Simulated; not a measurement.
System: ZnS, space group F-43m (No. 216).

Input of the run:
```
crystal:
  lattice:
    - [0.0, 2.4435221264, 2.4435221264]
    - [2.4435221264, 0.0, 2.4435221264]
    - [2.4435221264, 2.4435221264, 0.0]
  atoms:
    - { symbol: Zn, position: [0.0, 0.0, 0.0] }
    - { symbol: S, position: [0.75, 0.75, 0.75] }
basis:
  ecutwfc: 420
kpoints:
  mp_grid: { grid: [10, 10, 10] }
hamiltonian:
  xc: pbesol
scf:
  occupations: { method: fixed }
output:
  eigenvalues: true
phonons:
  method: dfpt
  dielectric: true
  rigid_motions: translations
  eigenvectors: true
```

Command:
```bash
dft run input.yaml --threads 1 --pin off --max-ram 3072MiB --backend cpu --events-out ev --progress --plain --runs-dir out
```

Computed with an electronic-structure code: optical phonons of an insulator on the approach to the zone centre along x, y and z with the field of polar modes, imaginary frequencies are negative; plane waves with PAW datasets. Level: PBEsol, no spin polarisation.

wave cutoff 420 eV; k mesh 10×10×10; occupations fixed; pressure 40 GPa.

Predict the polar optical modes, transverse and longitudinal, approaching the zone centre along x.

The transverse (TO, twofold) lines lie at 431.6 and the longitudinal (LO) ones at 464.0 cm⁻¹, the same along x, y and z by the cubic symmetry.

```json
{"at": "x", "frequency (cm⁻¹)": "431.6", "degeneracy": "2", "dipole strength ((D/Å)²/amu)": "5.06"}
{"at": "x", "frequency (cm⁻¹)": "464.0", "degeneracy": "1", "dipole strength ((D/Å)²/amu)": "2.53"}
```

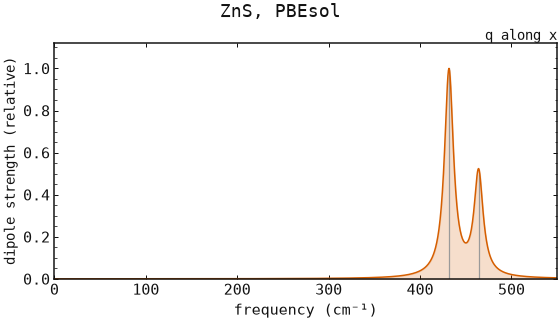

Lines are broadened by Lorentzians of 12 cm⁻¹ full width; the spectrum is scaled to its strongest line.

Cost: the PBEsol phonon run behind this took 61 s on one thread of Arm Neoverse V2, with a peak memory of 0.55 GiB. The host was shared, and the program was a development build.
